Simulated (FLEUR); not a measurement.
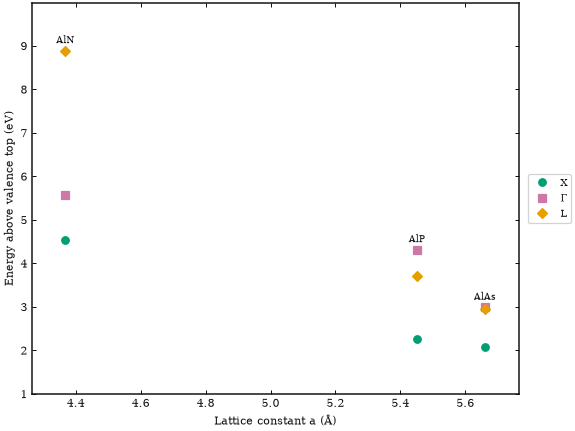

Lowest conduction level at each named k point, counted from the valence-band top at Γ, for three zincblende crystals against the lattice constant, each in its database cell. All by FLEUR with HSE06, without spin-orbit coupling, no moments; potentials: all-electron.

How does the value at Γ change from N to As?

AlN 5.56, AlP 4.31 and AlAs 2.99 eV: it falls at each step to the heavier element.

With the valence top at Γ, which of these have their lowest conduction level there too?

Not one of them; AlN has it at X, AlP has it at X and AlAs has it at X.

```csv
compound,a (Å),k mesh,X (eV),Γ (eV),L (eV)
AlN,4.368,6×6×6,4.54,5.56,8.89
AlP,5.451,4×4×4,2.26,4.31,3.71
AlAs,5.661,4×4×4,2.09,2.99,2.95
```

Core states are solved in the semilocal potential. AlP and AlAs: the k mesh is coarse, so the values aren't converged, least of all with exact exchange. AlN: the k mesh is thin for exact exchange. The usual form of AlN is wurtzite. AlAs: spin-orbit coupling is left out, which matters for As. The cells aren't all at rest for this functional, so they lie at different pressures.

Run times: 3 timed runs behind this (HSE06 single point; inputs of 2 atoms) took 22 to 33 min of wall time each, on 2 threads of AMD EPYC 7R43 (Zen 3) or Intel Xeon Platinum 8375C (Ice Lake). Launch command: `inpgen -f crystal.txt -profile fastHighL; OMP_NUM_THREADS=2 fleur -warn_only`. The hosts were shared, so the times are rough.
